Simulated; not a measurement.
# What a change does: single-point calculation on AlCu₃

System: AlCu₃ (Pm, 4 atoms in the cell).
Method of run 1: DFT PBE, scalar-relativistic, plane waves, PAW, PAW set soft_1, no spin polarisation.

The structure derives from a Materials Project entry. Text and figures count atoms from 1; the logs count them from 0 in places.

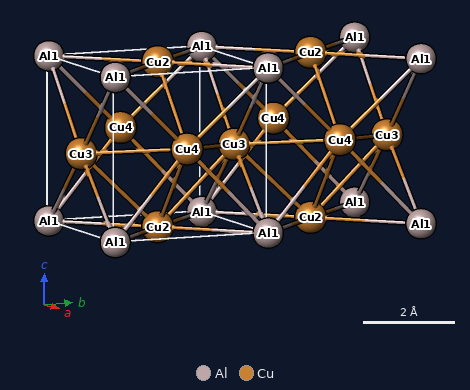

**Figure 1.** The structure as given in the input (ball-and-stick view of the cell of the calculation, repeated 1 × 2 × 1, seen slightly off an axis; atoms are numbered from 1 in the order of the input). An atom can appear more than once, as a periodic image.

## Input file, run 1
```yaml
crystal:
  lattice:
    - [3.686232178, 0.0, 0.0]
    - [0.0, 3.686232178, 0.0]
    - [0.0, 0.0, 3.686232178]
  atoms:
    - { symbol: Al, position: [0.0284893311, 0.0, 0.0] }
    - { symbol: Cu, position: [0.5153828331, 0.5, 0.0] }
    - { symbol: Cu, position: [0.5153828331, 0.0, 0.4715156303] }
    - { symbol: Cu, position: [-0.0428621943, 0.5, 0.5284843697] }
basis:
  ecutwfc: 520.0
kpoints:
  mp_grid: { grid: [12, 12, 12] }
hamiltonian:
  xc: pbe
  pseudopotentials: { kind: paw, paw: { folder: soft_1 } }
scf:
  occupations: { method: gaussian, width: 0.15 }
output:
  forces: true
  stress: true
  eigenvalues: true
  write_density: true
  write_potential: true
  elf: true
  volumetric_format: npy
```

Command:
```bash
dft run input.yaml --threads 2 --pin off --max-ram 4096MiB --backend cpu --events-out ev --progress --plain --runs-dir out
```

Hardware: 2 threads of Arm Neoverse N1, 98 GiB of memory available, shared host.

## Output, shortened to warnings, some set-up lines, iterations and results (run 1)
```
Basis set: ecut = 520 eV, 1357 PW (Γ), exchange–correlation on 60×60×60 points (8 copies of the dense FFT grid, shifted against one another)
Symmetry: 2 space group operations
k-points: 518 of 1728 (time reversal used)
Initial density: superposition of atomic densities (chi_scale 0.1, normalization cell, long waves kept (reshape's long-wave potential 0.00 eV rms))
[...]
SCF iter   1: F=—  HF=-20417.990118 eV  |F-HF|=—  |Δ(HF+E_count)|=         —  Δρ=2.97e-1  dr2=2.91e1  ethr=3.10e-3  ⟨swp⟩=4.7  Hψ=62506  notcnv=0
SCF iter   2: F=—  HF=-20414.386561 eV  |F-HF|=—  |Δ(HF+E_count)|=    3.60e0  Δρ=8.13e-2  dr2=2.98e0  ethr=3.10e-3  ⟨swp⟩=2.0  Hψ=39360  notcnv=0  defer=643
SCF iter   3: F=—  HF=-20413.727542 eV  |F-HF|=—  |Δ(HF+E_count)|=   6.59e-1  Δρ=4.92e-2  dr2=1.15e0  ethr=3.10e-3  ⟨swp⟩=2.0  Hψ=24982  notcnv=0  defer=698
SCF iter   4: F=—  HF=-20413.551162 eV  |F-HF|=—  |Δ(HF+E_count)|=   1.76e-1  Δρ=1.00e-2  dr2=6.24e-2  ethr=1.91e-3  ⟨swp⟩=2.3  Hψ=27899  notcnv=0  defer=698
SCF iter   5: F=—  HF=-20413.580713 eV  |F-HF|=—  |Δ(HF+E_count)|=   2.96e-2  Δρ=2.81e-3  dr2=2.64e-3  ethr=1.04e-4  ⟨swp⟩=2.0  Hψ=34165  notcnv=0  defer=703
SCF iter   6: F=—  HF=-20413.582750 eV  |F-HF|=—  |Δ(HF+E_count)|=   2.04e-3  Δρ=1.99e-3  dr2=1.42e-3  ethr=4.40e-6  ⟨swp⟩=2.0  Hψ=33053  notcnv=0  defer=703
SCF iter   7: F=—  HF=-20413.582450 eV  |F-HF|=—  |Δ(HF+E_count)|=   3.00e-4  Δρ=5.27e-4  dr2=2.12e-4  ethr=2.36e-6  ⟨swp⟩=2.0  Hψ=32358  notcnv=0  defer=703
SCF iter   8: F=—  HF=-20413.582391 eV  |F-HF|=—  |Δ(HF+E_count)|=   5.88e-5  Δρ=1.46e-4  dr2=1.75e-5  ethr=3.53e-7  ⟨swp⟩=2.0  Hψ=25252  notcnv=0  defer=703
SCF iter   9: F=—  HF=-20413.582374 eV  |F-HF|=—  |Δ(HF+E_count)|=   1.72e-5  Δρ=3.09e-5  dr2=4.87e-7  ethr=2.92e-8  ⟨swp⟩=2.0  Hψ=27073  notcnv=0  defer=703
SCF iter  10: F=-20413.582374 eV  HF=-20413.582374 eV  |F-HF|=3.96e-8  |Δ(HF+E_count)|=   7.99e-8  Δρ=8.66e-6  dr2=3.29e-8  ethr=1.67e-10  ⟨swp⟩=13.4  Hψ=131797  notcnv=0
SCF 1 converged in 10 iterations: F = -20413.582374 eV  dr2 = 3.29e-8
SCF converged after 10 iterations
Free energy (F): -20413.582374 eV
Harris-Foulkes:  -20413.582374 eV  (|F-HF|=3.96e-8)
Internal energy: -20413.571770 eV  (E = F + TS)
E sigma→0 (E₀):  -20413.577072 eV
Entropy (-TS):   -0.010604 eV (-2.651 meV/atom)
Fermi energy:    14.420401 eV
--- Per-component energies (eV) ---
  E_band       = -1209.953714
  E_kinetic    = 809.290807
  E_local      = -15578.041818  (includes V_loc(G=0)·N_el)
  E_nonlocal   = 2677.267718
  E_hartree    = 6702.664503
  E_xc         = -246.089325
  E_vxc        = -298.345565  (∫ρ·V_xc dr)
  E_paw        = -5912.975640  (= ΣΔE_a)
  E_vpaw       = -2225.467811  (= ΣTr[D̂ρ^β])
  E_aug_tail   = 0.001071  (compensation charges beyond the density's cutoff)
  E_ewald      = -8865.689086
  E_smearing   = -0.010604  (= −TS)
  E_closure    = -0.000000  (closes the sum)
  Σ components = -20413.582374   (vs F -20413.582374, Δ=0.00e0)
--- Forces (eV/Å), atoms counted from 1 ---
  atom   1  Al    -0.37166484     0.00000000    -0.02378705
  atom   2  Cu    -0.54248498     0.00000000     0.10902302
  atom   3  Cu    -0.44722007     0.00000000     0.55189616
  atom   4  Cu     1.36136293     0.00000000    -0.63713506
  max |Σ_I F_I| component: 6.96e-6 eV/Å
--- Stress (GPa, compression-positive) ---
        2.515518       0.000000      -0.795025
        0.000000       2.336324       0.000000
       -0.795025       0.000000       2.666176
  P = ⅓ Tr σ = 2.5060 GPa (25.060 kbar)
```

The input of run 2 differs as follows (lines with − go, lines with + come):
```diff
-  ecutwfc: 520.0
+  ecutwfc: "33.1 Ry"
+  dispersion: d3bj
+  mixing: { preconditioner: resta }
-  write_density: true
-  write_potential: true
-  elf: true
-  volumetric_format: npy
```

How does run 2 compare with run 1?

The total energies belong to different models, so their difference says nothing on which is more stable or more accurate. The pressure goes from 2.51 to −4.43 GPa. The SCF takes 12 iterations against 10. The plane waves at Γ go from 1357 to 1045.

## Output, shortened to warnings, some set-up lines, iterations and results (run 2)
```
Basis set: ecut = 450.3484423711014 eV, 1045 PW (Γ), exchange–correlation on 54×54×54 points (8 copies of the dense FFT grid, shifted against one another)
Symmetry: 2 space group operations
k-points: 518 of 1728 (time reversal used)
Initial density: superposition of atomic densities (chi_scale 0.1, normalization cell, long waves kept (reshape's long-wave potential 0.00 eV rms))
[...]
SCF iter   1: F=—  HF=-20420.069866 eV  |F-HF|=—  |Δ(HF+E_count)|=         —  Δρ=2.97e-1  dr2=2.91e1  ethr=3.10e-3  ⟨swp⟩=4.5  Hψ=61824  notcnv=0
SCF iter   2: F=—  HF=-20428.328315 eV  |F-HF|=—  |Δ(HF+E_count)|=    8.26e0  Δρ=3.68e-1  dr2=3.89e1  ethr=3.10e-3  ⟨swp⟩=4.0  Hψ=55236  notcnv=0  defer=640
SCF iter   3: F=—  HF=-20416.391182 eV  |F-HF|=—  |Δ(HF+E_count)|=    1.19e1  Δρ=9.42e-2  dr2=2.56e0  ethr=3.10e-3  ⟨swp⟩=4.2  Hψ=46885  notcnv=0  defer=733
SCF iter   4: F=—  HF=-20415.763409 eV  |F-HF|=—  |Δ(HF+E_count)|=   6.28e-1  Δρ=3.92e-2  dr2=5.44e-1  ethr=3.10e-3  ⟨swp⟩=2.1  Hψ=33712  notcnv=0  defer=709
SCF iter   5: F=—  HF=-20415.669984 eV  |F-HF|=—  |Δ(HF+E_count)|=   9.34e-2  Δρ=9.39e-3  dr2=3.35e-2  ethr=9.07e-4  ⟨swp⟩=2.0  Hψ=24918  notcnv=0  defer=705
SCF iter   6: F=—  HF=-20415.664656 eV  |F-HF|=—  |Δ(HF+E_count)|=   5.33e-3  Δρ=3.38e-3  dr2=2.83e-3  ethr=5.59e-5  ⟨swp⟩=2.0  Hψ=25403  notcnv=0  defer=705
SCF iter   7: F=—  HF=-20415.664434 eV  |F-HF|=—  |Δ(HF+E_count)|=   2.22e-4  Δρ=1.75e-3  dr2=6.90e-4  ethr=4.72e-6  ⟨swp⟩=2.4  Hψ=27281  notcnv=0  defer=705
SCF iter   8: F=—  HF=-20415.664612 eV  |F-HF|=—  |Δ(HF+E_count)|=   1.77e-4  Δρ=1.94e-3  dr2=1.18e-3  ethr=1.15e-6  ⟨swp⟩=1.8  Hψ=22948  notcnv=0  defer=705
SCF iter   9: F=—  HF=-20415.664507 eV  |F-HF|=—  |Δ(HF+E_count)|=   1.05e-4  Δρ=1.23e-3  dr2=4.99e-4  ethr=1.15e-6  ⟨swp⟩=1.0  Hψ=17970  notcnv=0  defer=705
SCF iter  10: F=—  HF=-20415.664428 eV  |F-HF|=—  |Δ(HF+E_count)|=   7.86e-5  Δρ=2.61e-4  dr2=2.31e-5  ethr=8.31e-7  ⟨swp⟩=2.2  Hψ=24877  notcnv=0  defer=705
SCF iter  11: F=—  HF=-20415.664409 eV  |F-HF|=—  |Δ(HF+E_count)|=   1.93e-5  Δρ=7.19e-6  dr2=1.74e-8  ethr=1.67e-10  ⟨swp⟩=8.7  Hψ=92868  notcnv=0
SCF iter  12: F=-20415.664409 eV  HF=-20415.664409 eV  |F-HF|=9.64e-10  |Δ(HF+E_count)|=   7.04e-9  Δρ=1.95e-6  dr2=1.22e-9  ethr=2.91e-11  ⟨swp⟩=2.0  Hψ=56347  notcnv=0
SCF 1 converged in 12 iterations: F = -20415.664409 eV  dr2 = 1.22e-9
SCF converged after 12 iterations
Free energy (F): -20415.664409 eV
Harris-Foulkes:  -20415.664409 eV  (|F-HF|=9.64e-10)
Internal energy: -20415.653796 eV  (E = F + TS)
E sigma→0 (E₀):  -20415.659102 eV
Entropy (-TS):   -0.010612 eV (-2.653 meV/atom)
Fermi energy:    14.422583 eV
--- Per-component energies (eV) ---
  E_band       = -1209.772090
  E_kinetic    = 809.794790
  E_local      = -15576.524818  (includes V_loc(G=0)·N_el)
  E_nonlocal   = 2675.074400
  E_hartree    = 6701.396500
  E_xc         = -246.199147
  E_vxc        = -298.488020  (∫ρ·V_xc dr)
  E_paw        = -5911.421902  (= ΣΔE_a)
  E_vpaw       = -2222.418703  (= ΣTr[D̂ρ^β])
  E_aug_tail   = 0.001387  (compensation charges beyond the density's cutoff)
  E_ewald      = -8865.689086
  E_disp       = -2.085922  (pairwise vdW)
  E_smearing   = -0.010612  (= −TS)
  E_closure    = -0.000000  (closes the sum)
  Σ components = -20415.664409   (vs F -20415.664409, Δ=0.00e0)
--- Forces (eV/Å), atoms counted from 1 ---
  atom   1  Al    -0.36965077     0.00000000    -0.02372852
  atom   2  Cu    -0.54262793     0.00000000     0.10901131
  atom   3  Cu    -0.44744540     0.00000000     0.54895106
  atom   4  Cu     1.35973004     0.00000000    -0.63423334
  max |Σ_I F_I| component: 5.94e-6 eV/Å
--- Stress (GPa, compression-positive) ---
       -4.421537       0.000000      -0.803030
        0.000000      -4.600989       0.000000
       -0.803030       0.000000      -4.265666
  P = ⅓ Tr σ = -4.4294 GPa (-44.294 kbar)
```

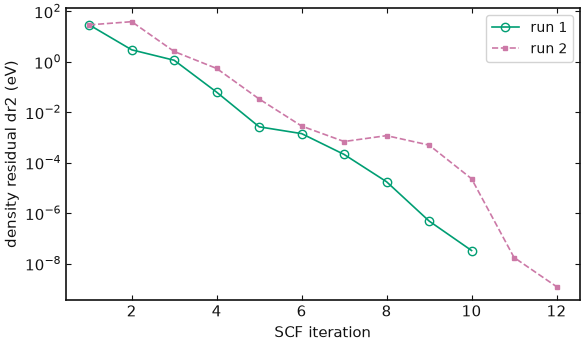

**Figure 2.** Convergence of the two runs: density residual dr2 against the SCF iteration. Run 1 takes 10 iterations in all, and run 2 takes 12.

## The two runs side by side

| quantity | run 1 | run 2 |
| --- | --- | --- |
| outcome | converged | converged |
| free energy per atom (eV) | −5103.3956 | −5103.9161 |
| energy per atom, smearing taken to zero (eV) | −5103.3943 | −5103.9148 |
| gap on the mesh (eV) | 0.00 | 0.00 |
| pressure (GPa) | 2.51 | −4.43 |
| largest force (eV/Å) | 1.503 | 1.500 |
| SCF iterations | 10 | 12 |
| irreducible k-points | 518 | 518 |
| plane waves at Γ | 1357 | 1045 |
| wall time (shared host) | 2.9 min | 2.2 min |
